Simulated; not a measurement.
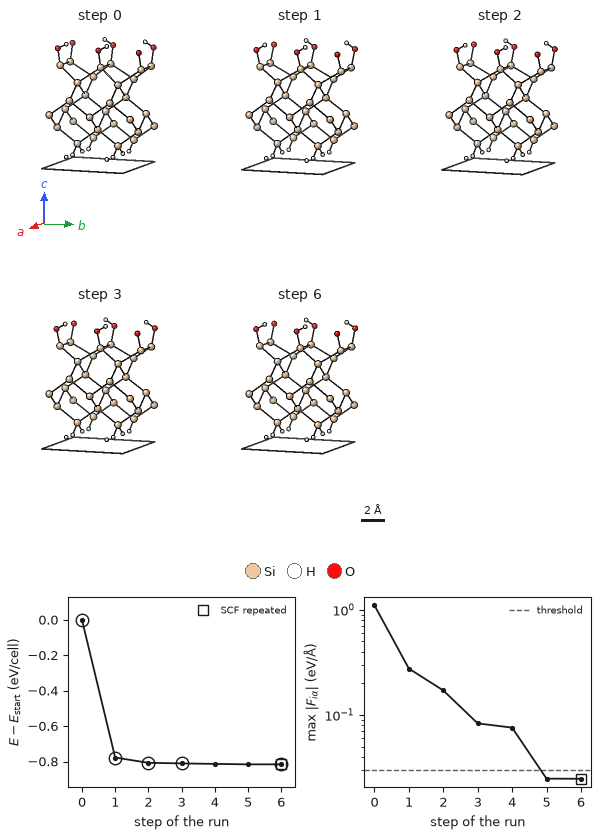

Frames of a constrained relaxation of a slab of composition Si₆H₃O (cut from the Fd-3m phase), marked on the history of the run. A ball-and-stick model of the cell of the calculation, outlined in the plane, without the vacuum (origin shifted), seen slightly off an axis.

Case: clean slab, lower planes held. The slab is the (1 0 0) face of Si. 12 atoms are held fixed.

Computed with DFT PBE+D3(BJ), scalar-relativistic, plane waves, PAW.

The input:
```yaml
crystal:
  lattice:
    - [7.6671877233, 0.0, 0.0]
    - [0.0, 7.6671877233, 0.0]
    - [0.0, 0.0, 25.6279408436]
  atoms:
    - { symbol: Si, position: [0.5, 0.25, 0.3445998429] }
    - { symbol: Si, position: [0.5, 0.75, 0.3445998429] }
    - { symbol: Si, position: [0.0, 0.25, 0.3445998429] }
    - { symbol: Si, position: [0.0, 0.75, 0.3445998429] }
    - { symbol: Si, position: [0.5, 0.5, 0.3974866556] }
    - { symbol: Si, position: [0.5, 0.0, 0.3974866556] }
    - { symbol: Si, position: [0.0, 0.5, 0.3974866556] }
    - { symbol: Si, position: [0.0, 0.0, 0.3974866556] }
    - { symbol: Si, position: [0.75, 0.5, 0.4503734683] }
    - { symbol: Si, position: [0.75, 0.0, 0.4503734683] }
    - { symbol: Si, position: [0.25, 0.5, 0.4503734683] }
    - { symbol: Si, position: [0.25, 0.0, 0.4503734683] }
    - { symbol: Si, position: [0.75, 0.75, 0.503260281] }
    - { symbol: Si, position: [0.75, 0.25, 0.503260281] }
    - { symbol: Si, position: [0.25, 0.75, 0.503260281] }
    - { symbol: Si, position: [0.25, 0.25, 0.503260281] }
    - { symbol: Si, position: [0.0, 0.75, 0.5561470938] }
    - { symbol: Si, position: [0.0, 0.25, 0.5561470938] }
    - { symbol: Si, position: [0.5, 0.75, 0.5561470938] }
    - { symbol: Si, position: [0.5, 0.25, 0.5561470938] }
    - { symbol: Si, position: [0.906511102, 0.0, 0.6090339065] }
    - { symbol: Si, position: [0.906511102, 0.5, 0.6090339065] }
    - { symbol: Si, position: [0.593488898, 0.0, 0.6090339065] }
    - { symbol: Si, position: [0.593488898, 0.5, 0.6090339065] }
    - { symbol: H, position: [0.3466510644, 0.25, 0.3121592971] }
    - { symbol: H, position: [0.3466510644, 0.75, 0.3121592971] }
    - { symbol: H, position: [0.8466510644, 0.25, 0.3121592971] }
    - { symbol: H, position: [0.8466510644, 0.75, 0.3121592971] }
    - { symbol: H, position: [0.6533489356, 0.25, 0.3121592971] }
    - { symbol: H, position: [0.6533489356, 0.75, 0.3121592971] }
    - { symbol: H, position: [0.1533489356, 0.25, 0.3121592971] }
    - { symbol: H, position: [0.1533489356, 0.75, 0.3121592971] }
    - { symbol: O, position: [0.9814538347, 0.0, 0.6710209389] }
    - { symbol: H, position: [0.0017890407, 0.1129733668, 0.6878407029] }
    - { symbol: O, position: [0.9814538347, 0.5, 0.6710209389] }
    - { symbol: H, position: [0.0017890407, 0.6129733668, 0.6878407029] }
    - { symbol: O, position: [0.5185461653, 0.0, 0.6710209389] }
    - { symbol: H, position: [0.4982109593, 0.8870266332, 0.6878407029] }
    - { symbol: O, position: [0.5185461653, 0.5, 0.6710209389] }
    - { symbol: H, position: [0.4982109593, 0.3870266332, 0.6878407029] }
basis:
  ecutwfc: 420
kpoints:
  mp_grid: { grid: [2, 2, 1] }
hamiltonian:
  xc: pbe
  dispersion: d3bj
scf:
  occupations: { method: gaussian, width: 0.05 }
output:
  forces: true
  eigenvalues: true
  write_density: true
  write_potential: true
  elf: true
  volumetric_format: npy
relax:
  adjacent_minimum: "off"
  f_tol: 0.03
  max_steps: 70
  constraints: [{ sites: [0, 1, 2, 3, 4, 5, 6, 7, 8, 9, 10, 11] }]
efield:
  axis: 3
  dipole_correction: true
  ramp_width: 0.04
```

Run as
```bash
dft run input.yaml --threads 4 --pin off --max-ram 10240MiB --backend cpu --events-out ev --progress --plain --runs-dir out
```

> Describe the path.

After 5 accepted moves (6 points after the start) the energy has fallen by 0.816 eV per cell of the calculation. Largest force component left free by the constraints: 1.1 eV/Å at the start, 0.025 eV/Å at the end. 1 step only repeated the SCF at the same geometry. The largest moves, 0.22 Å, are those of O33, O35, O37 and O39. O35 goes at 41° to the normal (−c side). Largest moves by element: O 0.22 Å, H 0.20 Å, Si 0.15 Å. The cell doesn't change. Near-neighbour distances that change, for instance: Si17–Si21 2.455 → 2.347 Å, Si17–Si22 2.455 → 2.356 Å, Si21–Si23 2.400 → 2.448 Å, Si1–H25 1.440 → 1.477 Å. Bond angles that change, for instance: H27–Si3–H31 109.5° → 101.8°, Si23–Si19–Si24 102.7° → 109.2°, Si19–Si24–O39 114.8° → 109.1°. Cost: 64 s on 4 threads of Intel(R) Xeon(R) Platinum 8488C (Sapphire Rapids), with other jobs on the host, peak memory 3.6 GiB. From step 0 to 1: O atoms move most (0.19 Å), energy −0.777 eV per cell of the calculation. From step 1 to 2: H atoms move most (0.05 Å), energy −29.8 meV per cell of the calculation. From step 2 to 3: H atoms move most (0.04 Å), energy −3.3 meV per cell of the calculation. From step 3 to 6: H atoms move most (0.06 Å), energy −5.3 meV per cell of the calculation.

| step | E − E(0), meV/atom | largest force component, eV/Å | note |
| --- | --- | --- | --- |
| 0 | 0.00 | 1.1010 |  |
| 1 | -19.44 | 0.2763 |  |
| 2 | -20.18 | 0.1713 |  |
| 3 | -20.27 | 0.0833 |  |
| 4 | -20.33 | 0.0759 |  |
| 5 | -20.40 | 0.0249 |  |
| 6 | -20.40 | 0.0248 | same geometry, SCF repeated |
